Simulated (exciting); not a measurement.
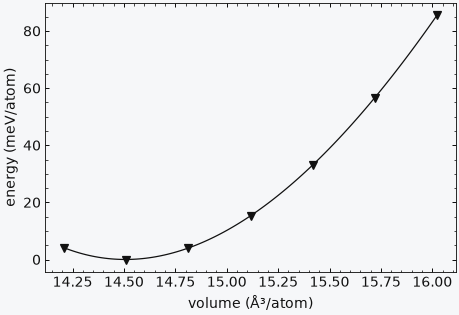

The figure shows the energy against volume for TiRh, space group Pm-3m (No. 221).

Structure:
```xyz
2
Lattice="3.1152 0.0000 0.0000 0.0000 3.1152 0.0000 0.0000 0.0000 3.1152" Properties=species:S:1:pos:R:3 pbc="T T T"
Rh    0.0000    0.0000    0.0000
Ti    1.5576    1.5576    1.5576
```

How it was computed, with exciting sodium: all-electron LAPW DFT, no spin polarisation; energies at scaled volumes of the given cell, shape and fractions fixed, counted from the fit's minimum, third-order Birch-Murnaghan fit. Level: PBEsol.

k mesh 9×9×9; occupations Fermi–Dirac; smearing width 0.05 eV; potentials all electron LAPW+lo, shipped species files; program settings rgkmax 9.

This calculation gives: equilibrium volume 14.51 Å³/atom and bulk modulus 206 GPa.

Now Rh is replaced by Pd on all its sites, which gives TiPd in the same structure. The second calculation uses k mesh 8×8×8. What happens?

The equilibrium volume rises from 14.51 to 15.39 Å³/atom (+6.1 %) and the bulk modulus falls from 206 to 163 GPa (−21 %).

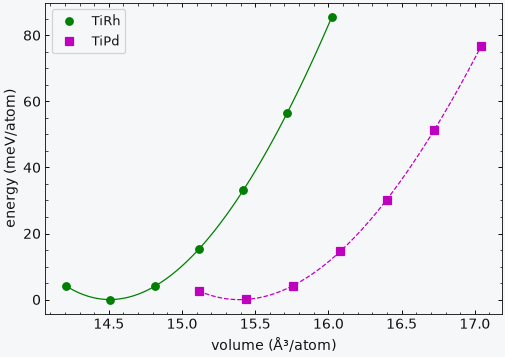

The two results together.

V0 and the bulk modulus come from third-order Birch–Murnaghan fits.

Run times: 14 of the runs behind this (PBEsol equation of state; inputs of 2 atoms) took 88 s to 2 min of wall time each (median 1.8 min), on one thread of Arm Neoverse V1 or Arm Neoverse V2. Launch command: `OMP_NUM_THREADS=1 exciting_smp`. The hosts were shared with other jobs, which can slow a run.
